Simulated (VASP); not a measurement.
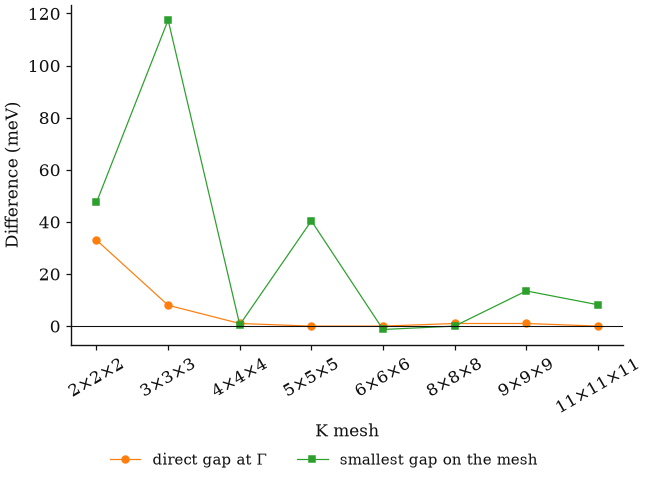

Gaps of cubic antiperovskite-type Li₃OBr, space group Pm-3m (No. 221), 5 atoms in the cell (cubic a = 4.056 Å) as the k mesh is raised, all else fixed. The plot shows differences from the last run, and for the smallest gap from the finest mesh that holds both band edges. Method: PBE, VASP PAW PBE potentials, release 64 (Br, O, Li_sv), no spin polarisation, no spin-orbit coupling, 520 eV cutoff, Gaussian smearing of 0.02 eV (VASP).

**Which k mesh is enough for 10 meV?**

The direct gap at Γ starts +33 meV from the last run and stays within 10 meV of it from 3×3×3 on. The smallest gap needs the band edges (M and Γ) on the mesh. The meshes that have them give 4.144 eV (2×2×2), 4.097 eV (4×4×4), 4.095 eV (6×6×6) and 4.096 eV (8×8×8), the last being the best value; the others give 4.214 eV (3×3×3), 4.137 eV (5×5×5), 4.110 eV (9×9×9) and 4.104 eV (11×11×11).

```csv
k mesh,direct gap at Γ (eV),smallest gap on the mesh (eV)
2×2×2,4.514,4.144
3×3×3,4.489,4.214
4×4×4,4.482,4.097
5×5×5,4.481,4.137
6×6×6,4.481,4.095
8×8×8,4.482,4.096
9×9×9,4.482,4.110
11×11×11,4.481,4.104
```

Spin-orbit coupling is left out, which matters for Br. LDA, GGA and most meta-GGA functionals understate gaps.

Cost: 8 timed runs behind this (PBE single point; inputs of 5 atoms) took 6.1 to 38 s of wall time each (median 13 s), on one MPI rank of Intel Xeon 6975P-C (Granite Rapids). Launch command: `mpirun -np 1 vasp_std > vasp.out`. The hosts were shared, so the times are rough.
